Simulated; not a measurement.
## W₆S₁₃ (charge −2): geometry relaxation (part 1 of 3)

The run: geometry relaxation of W₆S₁₃ (defect cell, 38 atoms in the cell, total charge −2). Method and program: DFT PBE, scalar-relativistic, plane waves, PAW, spin-polarised.

The structure derives from a Materials Project entry. It belongs to a series of runs on one base structure; here: W vacancy (site a), charge -2, atoms relaxed at the host's cell, started again with a moment of 2 μB. Figures and captions count atoms from 1; the log counts them from 0 in places.

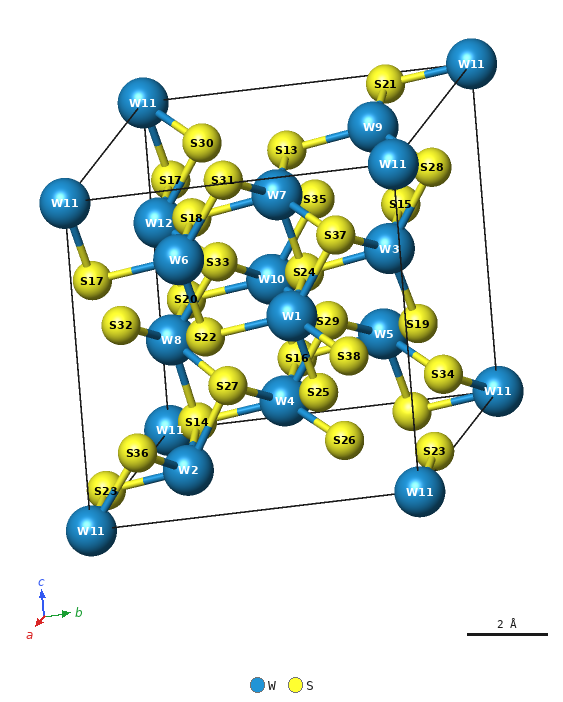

**Figure 1.** The starting structure (ball-and-stick view of the cell of the calculation, seen slightly off an axis; atoms are numbered from 1 in the order of the input). An atom can appear more than once, as a periodic image.

Summary

| quantity | value |
| --- | --- |
| outcome | converged |
| electrons treated | 326 |
| free energy | −148081.6004 eV |
| Fermi energy | 8.051 eV |
| gap on the k-point mesh | 0.20 eV |
| net moment of the cell | 0.00 μB |
| integrated absolute moment | 0.00 μB |
| final volume | 855.11 Å³ |
| largest force (length of the vector) at the end | 0.012 eV/Å |
| hardware | 4 threads of Arm Neoverse V1, 24 GiB of memory available, shared host |
| wall time | 3.3 min (CPU time 12 min) |
| peak memory | 3.6 GiB |

Remarks

The program warns: some starting moments were not kept. The cell is charged and computed with a neutralising background, so its energy and pressure depend on the cell and aren't those of a real crystal. Spin–orbit coupling is left out, which matters for W.

Input
```yaml
crystal:
  lattice:
    - [1.5938737115, -6.4415639148, -7.4744429926]
    - [-6.375494846, 1.8404468328, -7.4744429926]
    - [4.7816211345, 4.601117082, -7.4744429926]
  atoms:
    - { symbol: W, position: [0.8481409417, 0.618486607, 0.5335314026] }
    - { symbol: W, position: [0.7037428996, 0.2310951718, 0.0648346765] }
    - { symbol: W, position: [0.5355674966, 0.8476732823, 0.6167827218] }
    - { symbol: W, position: [0.3892118952, 0.4573278397, 0.1533034382] }
    - { symbol: W, position: [0.0762640195, 0.6898515472, 0.2341104044] }
    - { symbol: W, position: [0.9230915296, 0.3106667923, 0.7659370421] }
    - { symbol: W, position: [0.6154544487, 0.542784735, 0.8417123353] }
    - { symbol: W, position: [0.4556543454, 0.1473575669, 0.3967022512] }
    - { symbol: W, position: [0.305330845, 0.7680479694, 0.9265519209] }
    - { symbol: W, position: [0.1534157446, 0.385648329, 0.4607112378] }
    - { symbol: W, position: [1.0002389695, 1.0012255432, 0.9982162323] }
    - { symbol: W, position: [0.227894736, 0.0792674455, 0.6925208443] }
    - { symbol: S, position: [0.3668197538, 0.5185384967, 0.9046701397] }
    - { symbol: S, position: [0.4520761428, 0.2048185347, 0.1386682652] }
    - { symbol: S, position: [0.2858736984, 0.8277630041, 0.6774907032] }
    - { symbol: S, position: [0.1397925781, 0.4399500627, 0.2101277376] }
    - { symbol: S, position: [0.9804836259, 0.0602721525, 0.7491896279] }
    - { symbol: S, position: [0.6738727083, 0.2954478952, 0.8189460927] }
    - { symbol: S, position: [0.5085139523, 0.9090726997, 0.3720834913], spin: 0.333 }
    - { symbol: S, position: [0.2055099217, 0.1370195888, 0.4451166713] }
    - { symbol: S, position: [0.0554716195, 0.7513951319, 0.9836391938] }
    - { symbol: S, position: [0.9042422182, 0.3676332268, 0.5175280662] }
    - { symbol: S, position: [0.7514486324, 0.9910575035, 0.0463366348], spin: 0.333 }
    - { symbol: S, position: [0.596384251, 0.601752614, 0.5921299192] }
    - { symbol: S, position: [0.8306296854, 0.6761480439, 0.2885353254], spin: 0.333 }
    - { symbol: S, position: [0.5067123988, 0.6583960825, 0.0446621673] }
    - { symbol: S, position: [0.5882627108, 0.3408142421, 0.2747768765] }
    - { symbol: S, position: [0.4248837311, 0.9670406788, 0.8166864323] }
    - { symbol: S, position: [0.2800804477, 0.5797073743, 0.3502381635] }
    - { symbol: S, position: [0.1202946706, 0.2000723447, 0.8890476008] }
    - { symbol: S, position: [0.8149472328, 0.4362668857, 0.9600951509] }
    - { symbol: S, position: [0.6487096821, 0.049132952, 0.512021142], spin: 0.333 }
    - { symbol: S, position: [0.3469455075, 0.2783221071, 0.5865262824] }
    - { symbol: S, position: [0.1950715808, 0.8912054818, 0.1231039556] }
    - { symbol: S, position: [0.044692958, 0.5076345505, 0.6580104934] }
    - { symbol: S, position: [0.8917021582, 0.1310102536, 0.1871854216], spin: 0.333 }
    - { symbol: S, position: [0.7361359078, 0.7415591601, 0.7321282691] }
    - { symbol: S, position: [0.9678860813, 0.8122804699, 0.4255900704], spin: 0.333 }
  host:
    lattice:
      - [1.5938737115, 0.9202234164, 7.4744429926]
      - [-1.5938737115, 0.9202234164, 7.4744429926]
      - [0.0, -1.8404468328, 7.4744429926]
    atoms:
      - { symbol: W, position: [0.0006774473, 0.0006774473, 0.0006774473] }
      - { symbol: S, position: [0.4040743331, 0.4040743331, 0.4040743331] }
      - { symbol: S, position: [0.2639482196, 0.2639482196, 0.2639482196] }
total_charge: -2
basis:
  ecutwfc: 420
  xc_grid: 2
kpoints:
  mp_grid: { grid: [2, 2, 2], shift: [0.5, 0.5, 0.5] }
hamiltonian:
  xc: pbe
scf:
  occupations: { method: gaussian, width: 0.01 }
output:
  forces: true
  stress: false
  eigenvalues: true
  populations: true
  charged_corrections:
    defect_position: [0.76855332, 0.92239948, 0.30701486]
    epsilon: [[11.5894, 0.0, 0.0], [0.0, 11.5894, 0.0], [0.0, 0.0, 3.2073]]
  write_density: true
  write_potential: true
  elf: true
  volumetric_format: npy
magnetization:
  spin_polarized: true
relax:
  adjacent_minimum: "off"
  f_tol: 0.025
  max_steps: 45
```

Run as:
```bash
dft run input.yaml --threads 4 --pin off --max-ram 10240MiB --backend cpu --events-out ev --progress --plain --runs-dir out
```

The program's output
```
Engine: dft, aarch64-unknown-linux-gnu
Pseudopotentials: kind: paw
Pseudopotential: W, paw, valence charge 14, recommended cutoff 420 eV (normal), W.paw
Pseudopotential: S, paw, valence charge 6, recommended cutoff 420 eV (normal), S.paw
Functional definition: PBE
  parameter kappa = 0.804
  parameter beta = 0.06672455060314922
  exchange = pbe_x(kappa = kappa, mu = beta*pi^2/3)
  correlation = pbe_c(beta = beta)
Crystal: 38 atoms, lattice volume = 855.107 Å³
Basis set: ecut = 420 eV, 16705 PW (Γ), exchange–correlation on 144×144×144 points (8 copies of the dense FFT grid, shifted against one another)
Bands: 202, of which v1, the nominal top of the filled ones, is band 163 counted from 1 (162 counted from 0)
Symmetry: 1 space group operations
Space group: P1 (ITA 1), of the structure as read, at distance tolerance 9.5e-5 Å
Magnetic group: BNS 1.1 (UNI 1), of the structure as read, at distance tolerance 9.5e-5 Å
k-points: 4 of 8 (time reversal used)
Non-local potential: W, projectors of the file, l = 0: 3, l = 1: 2, l = 2: 2, l = 3: 1
Non-local potential: S, projectors of the file, l = 0: 2, l = 1: 2, l = 2: 2
PAW form: soft (Blöchl's): semilocal exchange-correlation on the pseudo side does not see the compensation charge
PAW one-centre angular grid: W, 590 points (default); XC on 64 Gauss nodes
PAW one-centre angular grid: S, 110 points (default); XC on 64 Gauss nodes
Initial density: superposition of atomic densities (chi_scale 0.1, normalization cell)
Starting moments: Σ|m| = 1.998 μB on 6 of 38 sites
Initial wavefunctions: pseudopotential atomic-orbital guess
Functional: x = pbe(κ = 0.804, μ = 0.2195149727645171), c = pbe(β = 0.06672455060314922)
SCF iter   1: F=—  HF=-148081.914974 eV  |F-HF|=—  |Δ(HF+E_count)|=         —  Δρ=2.53e-2 (↑2.45e-2 ↓2.53e-2)  dr2=2.85e1  dr2_m=7.69e-2  M=0.000 μB ∫|m|=0.672 μB  β_m=0.30  ethr=3.10e-3  ⟨swp⟩=6.5  Hψ=6401  notcnv=0  defer=94
Mixer restart at iter 1: flushing history
preconditioner: auto → Resta (q_TF=auto, 2.323 Å⁻¹)  ε∞=5.9  [insulator: Δε(μ)=0.102 eV  Ē_g=8.682 eV  σ=0.010 eV  W_gap=1.00  n_scr=172 (ndim 8)  ℏωp=19.3 eV  f_vac=0.165  D(μ)=0.00/eV (n_scr^D=0)  ε∞_Penn≈5.9]
spin=Collinear: Resta preconditioning applied to the charge; magnetization (m = ρ↑ − ρ↓) channel mixes plain (no charge-response kernel on spin).
SCF iter   2: F=—  HF=-148080.648373 eV  |F-HF|=—  |Δ(HF+E_count)|=    1.27e0  Δρ=1.50e-2 (↑1.42e-2 ↓1.50e-2)  dr2=7.10e0  dr2_m=4.24e-2  M=0.000 μB ∫|m|=0.546 μB  β_m=0.44  ethr=3.10e-3  ⟨swp⟩=3.8  Hψ=2987  notcnv=0  defer=257
SCF iter   3: F=—  HF=-148081.505052 eV  |F-HF|=—  |Δ(HF+E_count)|=   8.57e-1  Δρ=6.11e-3 (↑5.63e-3 ↓6.11e-3)  dr2=1.22e0  dr2_m=9.90e-3  M=0.000 μB ∫|m|=0.315 μB  β_m=0.68  ethr=2.18e-3  ⟨swp⟩=3.0  Hψ=2409  notcnv=0  defer=257
SCF iter   4: F=—  HF=-148081.622154 eV  |F-HF|=—  |Δ(HF+E_count)|=   1.17e-1  Δρ=2.16e-3 (↑2.01e-3 ↓2.16e-3)  dr2=3.94e-1  dr2_m=5.49e-4  M=0.000 μB ∫|m|=0.109 μB  β_m=0.60  ethr=3.74e-4  ⟨swp⟩=3.1  Hψ=2560  notcnv=0  defer=262
SCF iter   5: F=—  HF=-148081.576606 eV  |F-HF|=—  |Δ(HF+E_count)|=   4.55e-2  Δρ=9.19e-4 (↑9.19e-4 ↓8.55e-4)  dr2=6.24e-2  dr2_m=2.15e-4  M=0.000 μB ∫|m|=0.076 μB  β_m=0.67  ethr=1.21e-4  ⟨swp⟩=3.0  Hψ=2201  notcnv=0  defer=262
SCF iter   6: F=—  HF=-148081.597050 eV  |F-HF|=—  |Δ(HF+E_count)|=         —  Δρ=7.66e-4 (↑7.66e-4 ↓7.04e-4)  dr2=6.60e-2  dr2_m=7.09e-5  M=0.000 μB ∫|m|=0.034 μB  β_m=0.67  ethr=1.91e-5  ⟨swp⟩=3.0  Hψ=2245  notcnv=0  defer=262
SCF iter   7: F=—  HF=-148081.606462 eV  |F-HF|=—  |Δ(HF+E_count)|=   9.41e-3  Δρ=8.19e-4 (↑8.09e-4 ↓8.19e-4)  dr2=9.13e-2  dr2_m=8.24e-6  M=0.000 μB ∫|m|=0.014 μB  β_m=0.50  ethr=1.91e-5  ⟨swp⟩=3.0  Hψ=2341  notcnv=0  defer=262
SCF iter   8: F=—  HF=-148081.600349 eV  |F-HF|=—  |Δ(HF+E_count)|=   6.11e-3  Δρ=3.01e-4 (↑3.01e-4 ↓2.99e-4)  dr2=1.18e-2  dr2_m=6.26e-6  M=0.000 μB ∫|m|=0.013 μB  β_m=0.75  ethr=1.91e-5  ⟨swp⟩=2.0  Hψ=1665  notcnv=0  defer=262
SCF iter   9: F=—  HF=-148081.600357 eV  |F-HF|=—  |Δ(HF+E_count)|=   8.51e-6  Δρ=1.00e-4 (↑9.54e-5 ↓1.00e-4)  dr2=1.06e-3  dr2_m=6.37e-7  M=0.000 μB ∫|m|=0.006 μB  β_m=0.63  ethr=3.61e-6  ⟨swp⟩=2.0  Hψ=1718  notcnv=0  defer=262
SCF iter  10: F=—  HF=-148081.600365 eV  |F-HF|=—  |Δ(HF+E_count)|=   7.59e-6  Δρ=3.89e-5 (↑3.89e-5 ↓3.18e-5)  dr2=9.73e-5  dr2_m=3.04e-7  M=0.000 μB ∫|m|=0.003 μB  β_m=0.78  ethr=3.25e-7  ⟨swp⟩=2.0  Hψ=2224  notcnv=0  defer=262
SCF iter  11: F=—  HF=-148081.600428 eV  |F-HF|=—  |Δ(HF+E_count)|=   6.36e-5  Δρ=1.78e-5 (↑1.64e-5 ↓1.78e-5)  dr2=3.28e-5  dr2_m=2.22e-8  M=0.000 μB ∫|m|=0.001 μB  β_m=0.80  ethr=2.98e-8  ⟨swp⟩=2.0  Hψ=2376  notcnv=0  defer=262
SCF iter  12: F=-148081.600431 eV  HF=-148081.600438 eV  |F-HF|=6.73e-6  |Δ(HF+E_count)|=   9.30e-6  Δρ=1.00e-5 (↑9.70e-6 ↓1.00e-5)  dr2=1.16e-5  dr2_m=4.20e-9  M=0.000 μB ∫|m|=0.001 μB  ethr=4.79e-9  ⟨swp⟩=18.8  Hψ=15957  notcnv=0
WARN: the starting moments were not kept: the SCF closed with an absolute magnetisation of 7.7e-4 μB, where they sum to 1.998 μB in size (6 sites). That is at most 0.1 of that sum. Measured as dr2_m measures the in/out step, that magnetisation stands 1.6e-8 eV from none, at or under the dr2_threshold of 1.6e-5 eV: it is no larger than a step whose dr2_m would equal this threshold. The system may hold no moment; this SCF shows only that its start led to no more than that. To try another start: raise the starting moments (crystal.atoms[].spin, magnetization.per_species, magnetization.initial_magnetization, or on a non-collinear deck that types none of these the spinor_matrix: blocks that start its atoms; where the total moment is fixed, keep their sum and leave initial_magnetization as it is; typed ones take the place of any that the run laid by itself, positive ones on a crystal's lanthanoids without a Hubbard term where scf.initial_density.shell_occupations: [] is typed) or, if the notice of its spin-set hold's release reads "site moments contracting" or "site moments show no strong build", lengthen the hold (scf.mixing.spin_hold: { on: { confirm: 4 } }). Each may lead to a state that holds a moment. A second SCF, from the converged charge density, with the starting moments and any scf.initial_density.shell_occupations laid on it anew, would have followed, and was not run: the deck does not ask for one (magnetization.retry_lost_moments is false, the default). To let it run, set magnetization.retry_lost_moments: true and run the deck again, where that key's refused combinations let it; where memory then withholds it, that run's warning says so.
SCF 1 converged in 12 iterations: F = -148081.600431 eV  dr2 = 1.16e-5
  greatest PAW one-centre occupation: 1.000 electrons in one spin orbital (limit 2), on the W atom at site 1 (counted from 0), in its partial waves of l = 0
relax step   1: F+E_penalty+E_count = -148081.60043104 eV  Δ(F+E_penalty+E_count) = +0.000e0 eV  max|allowed force component| = 8.846e-3 eV/Å  Δτ_max = 0.0000 Å  (12 SCF iters, dr2 threshold 1.56e-5 eV, accepted)
Initial density: handed on by an earlier stage of this run
Starting moments: Σ|m| = 1.998 μB on 6 of 38 sites; this step starts from the density that it was given
Initial wavefunctions: those handed on with the density
iter 1 solved again at ethr=3.48e-9 eV; its pass at ethr=3.10e-3 eV (dr2=1.14e-5 eV) is discarded
SCF iter   1: F=—  HF=-148081.600438 eV  |F-HF|=—  |Δ(HF+E_count)|=         —  Δρ=9.82e-6 (↑9.57e-6 ↓9.82e-6)  dr2=1.14e-5  dr2_m=4.57e-9  M=0.000 μB ∫|m|=0.001 μB  β_m=0.65  ethr=3.48e-9  ⟨swp⟩=1.0  Hψ=3792  notcnv=0
preconditioner: auto → Resta (q_TF=auto, 2.323 Å⁻¹)  ε∞=6.5  [insulator: Δε(μ)=0.195 eV  Ē_g=8.177 eV  σ=0.010 eV  W_gap=1.00  n_scr=172 (ndim 8)  ℏωp=19.3 eV  f_vac=0.181  D(μ)=0.00/eV (n_scr^D=0)  ε∞_Penn≈6.5]
spin=Collinear: Resta preconditioning applied to the charge; magnetization (m = ρ↑ − ρ↓) channel mixes plain (no charge-response kernel on spin).
SCF iter   2: F=—  HF=-148081.600439 eV  |F-HF|=—  |Δ(HF+E_count)|=   1.74e-6  Δρ=1.07e-5 (↑1.07e-5 ↓1.04e-5)  dr2=1.48e-5  dr2_m=1.67e-9  M=0.000 μB ∫|m|=0.001 μB  β_m=0.34  ethr=3.48e-9  ⟨swp⟩=2.0  Hψ=2276  notcnv=0
SCF iter   3: F=—  HF=-148081.600438 eV  |F-HF|=—  |Δ(HF+E_count)|=   1.25e-6  Δρ=3.49e-6 (↑3.33e-6 ↓3.49e-6)  dr2=1.24e-6  dr2_m=1.84e-9  M=0.000 μB ∫|m|=0.001 μB  β_m=0.59  ethr=3.48e-9  ⟨swp⟩=2.0  Hψ=1798  notcnv=0
SCF iter   4: F=—  HF=-148081.600439 eV  |F-HF|=—  |Δ(HF+E_count)|=   8.61e-7  Δρ=2.78e-6 (↑2.78e-6 ↓2.53e-6)  dr2=8.66e-7  dr2_m=6.88e-10  M=0.000 μB ∫|m|=0.001 μB  β_m=0.71  ethr=3.81e-10  ⟨swp⟩=2.0  Hψ=2320  notcnv=0
SCF iter   5: F=—  HF=-148081.600439 eV  |F-HF|=—  |Δ(HF+E_count)|=   5.03e-7  Δρ=1.37e-6 (↑1.17e-6 ↓1.37e-6)  dr2=1.59e-7  dr2_m=2.39e-10  M=0.000 μB ∫|m|=0.000 μB  β_m=0.63  ethr=2.66e-10  ⟨swp⟩=2.0  Hψ=2370  notcnv=0
SCF iter   6: F=-148081.600439 eV  HF=-148081.600439 eV  |F-HF|=1.41e-8  |Δ(HF+E_count)|=   1.05e-8  Δρ=5.25e-7 (↑4.94e-7 ↓5.25e-7)  dr2=2.22e-8  dr2_m=1.88e-10  M=0.000 μB ∫|m|=0.000 μB  ethr=3.07e-11  ⟨swp⟩=10.0  Hψ=10288  notcnv=0
the starting moments were not kept: the SCF closed with an absolute magnetisation of 3.1e-4 μB, where they sum to 1.998 μB in size (6 sites). That is at most 0.1 of that sum. Measured as dr2_m measures the in/out step, that magnetisation stands 3.0e-9 eV from none, at or under the dr2_threshold of 1.0e-7 eV: it is no larger than a step whose dr2_m would equal this threshold.
SCF 2 converged in 6 iterations: F = -148081.600439 eV  dr2 = 2.22e-8
relax step   2: F+E_penalty+E_count = -148081.60043940 eV  Δ(F+E_penalty+E_count) = -8.364e-6 eV  max|allowed force component| = 8.945e-3 eV/Å  Δτ_max = 0.0000 Å  (6 SCF iters, accepted)
```

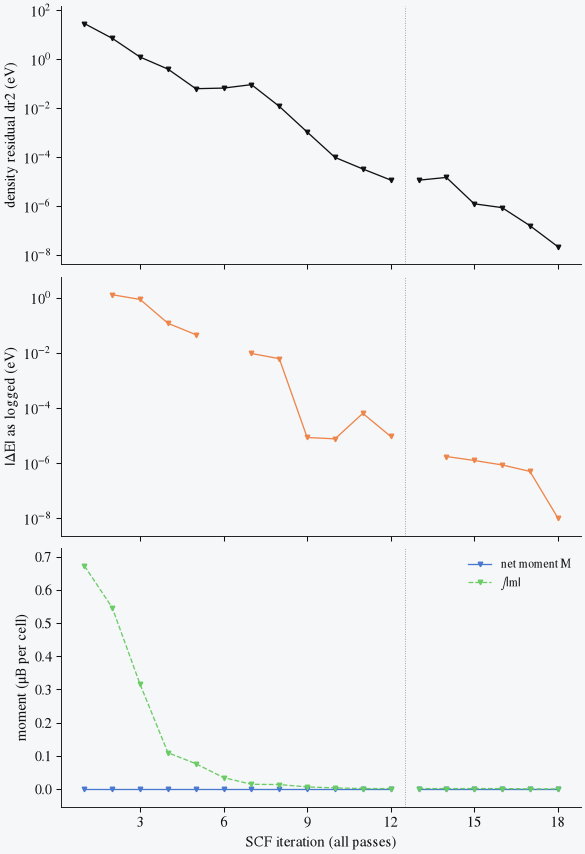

**Figure 2.** Convergence of the self-consistent field: density residual dr2, size of the energy change and magnetic moment against the SCF iteration. The dotted lines part the SCF passes of the relaxation: geometry steps, rejected trials and re-solves on a re-selected basis. The passes take 12 and 6 iterations. The net moment stays at 0.0 μB per cell, and ∫|m| falls to zero.

```
SCF converged after 6 iterations
Magnetization: 0.0000 μB (163.0000 up, 163.0000 down)
Absolute magnetization: 0.0003 μB (∫|ρ↑−ρ↓|, with the PAW one-centre terms)
Spin contamination: 0.0000 ħ² per cell (⟨S²⟩ above its minimum at these occupations)
```
